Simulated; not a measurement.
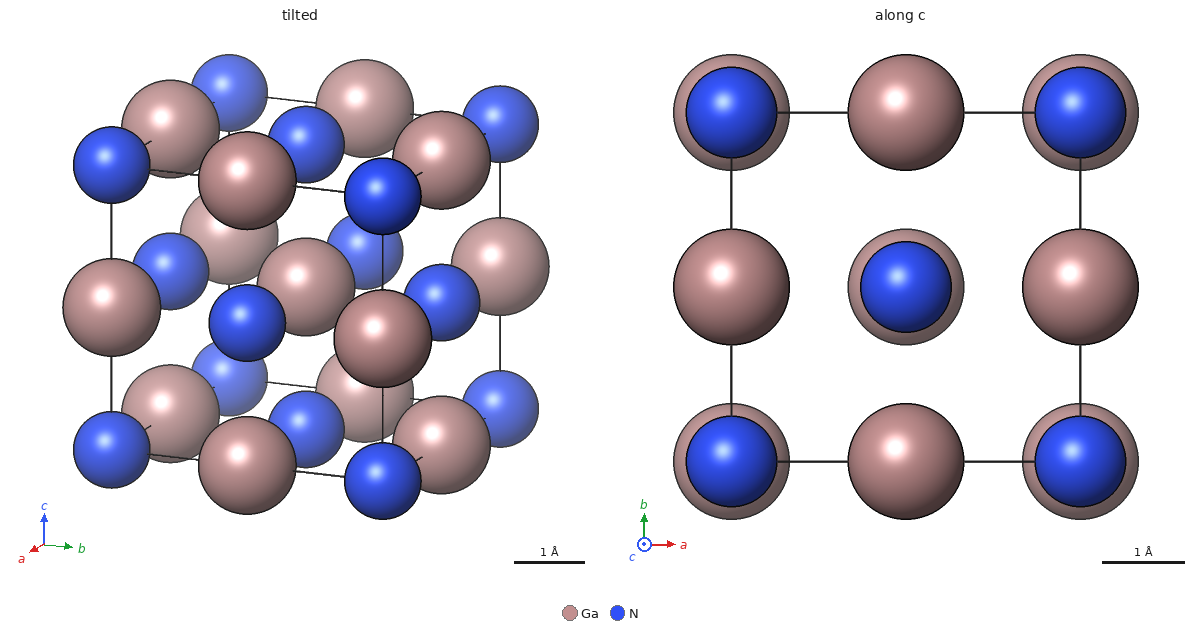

The figure gives a spheres-only picture of the atoms, viewed slightly off an axis and along the c axis. The conventional unit cell is drawn as a box. Cell: a = 4.27 Å, b = 4.27 Å, c = 4.27 Å, α = 90.00°, β = 90.00°, γ = 90.00°.

Origin of the cell: a structure as deposited in the Crystallography Open Database. Earlier steps of the study may have refined or changed the cell and positions. A calculation with the program used it as input.

Caption:

It has the composition GaN. Its lattice is face-centred cubic, its space group Fm-3m (No. 225). The arrangement is known as rock salt (NaCl type). Atoms per cell: 8 (4 Ga, 4 N). Ga is coordinated by six N in an octahedral arrangement at about 2.1 Å. N is linked to six Ga in an octahedral arrangement at about 2.1 Å.

Calculation details: DFT PBE, scalar-relativistic, plane waves, PAW; a basis cut at 420 eV, k-points about 0.18 Å⁻¹ apart, Gaussian smearing of 0.02 eV, no spin polarisation.

What is the electronic character?

A semiconductor at this level, with a gap of 0.42 eV, indirect.

How charged are the atoms, by the Bader scheme?

Ga +1.64 e; N -1.64 e.

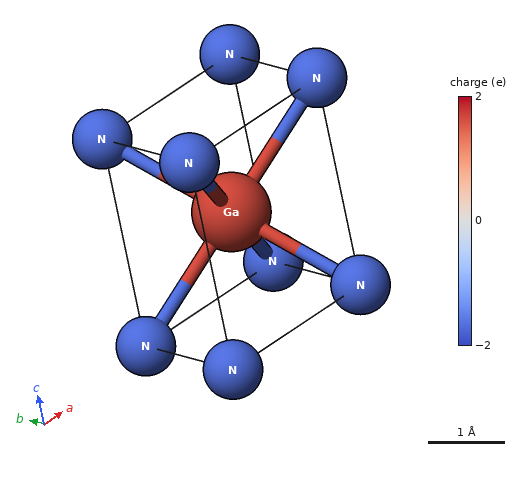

The atoms coloured by those charges. The run's cell of 2 atoms is drawn, so axes and origin can differ from the first picture.

Has the structure come to rest?

Yes. All forces vanish to within 0.01 eV/Å. The pressure is 0.0 GPa, close to zero.

Timing: the PBE single point behind this (2 atoms in its input) needed 27 s on one thread of Intel Xeon Platinum 8259CL (Skylake/Cascade Lake), with a peak memory of 0.35 GiB. The command was `dft run input.yaml --threads 1 --pin off --max-ram 2560MiB --backend cpu --events-out ev --progress --plain --runs-dir out`. The host was shared, and the program was a development build.
